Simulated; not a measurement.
System: rocksalt RbH, space group Fm-3m, 2 atoms in the primitive cell, relaxed with r2SCAN; cubic a = 6.004 Å. Starting point: PBE, built-in PAW set, no spin polarisation, no spin-orbit coupling, 6×6×6 k mesh, 420 eV cutoff, fixed occupations. Many-body step: G0W0 with empty bands 122, screening cutoff 100 eV and frequency treatment contour deformation.

In PBE the smallest gap over these k points is 2.91 eV, with direct gaps of 2.91 eV at L, 3.69 eV at (0.00, 0.17, −0.50) and 8.66 eV at Γ.

> What does G0W0 give?

Over the k points that were corrected, the smallest gap goes from 2.91 eV in PBE (direct at L) to 4.99 eV in G0W0 (direct at L), a change of +2.08 eV (+71 %). Counted from the valence top, the lowest empty level moves by +2.08 eV at L, +2.11 eV at (0.00, 0.17, −0.50) and +2.16 eV at Γ; over the 10 points that were corrected the shifts run from +2.08 to +2.24 eV: a spread of 0.16 eV on a mean of 2.14 eV, so one scissor shift describes this level well. Down to 1.9 eV under the top, the filled levels keep their spacing within a few percent.

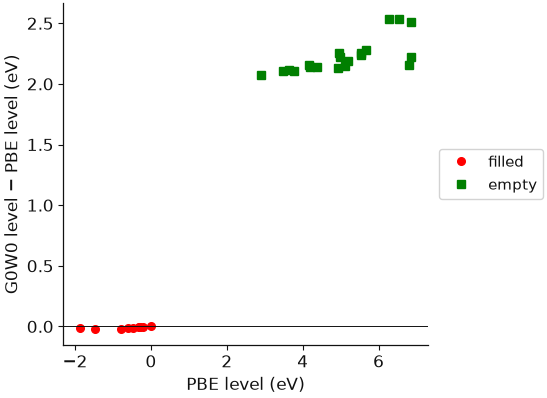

Change of each level from PBE to G0W0 against its PBE energy, both sets counted from their own valence top.

| k point | PBE direct gap (eV) | G0W0 direct gap (eV) |
| --- | --- | --- |
| L | 2.91 | 4.99 |
| (0.00, 0.17, −0.50) | 3.69 | 5.80 |
| Γ | 8.66 | 10.83 |

The k mesh is thin for GW. Bands, cutoffs and mesh are finite, so these values aren't at the basis limit.

A run of the calculation behind this (2 atoms in its input) needed 14 s of wall time on one NVIDIA H100 GPU, with 2 threads of AMD EPYC 7R13 (Zen 3). The host was shared, and the program was a development build.
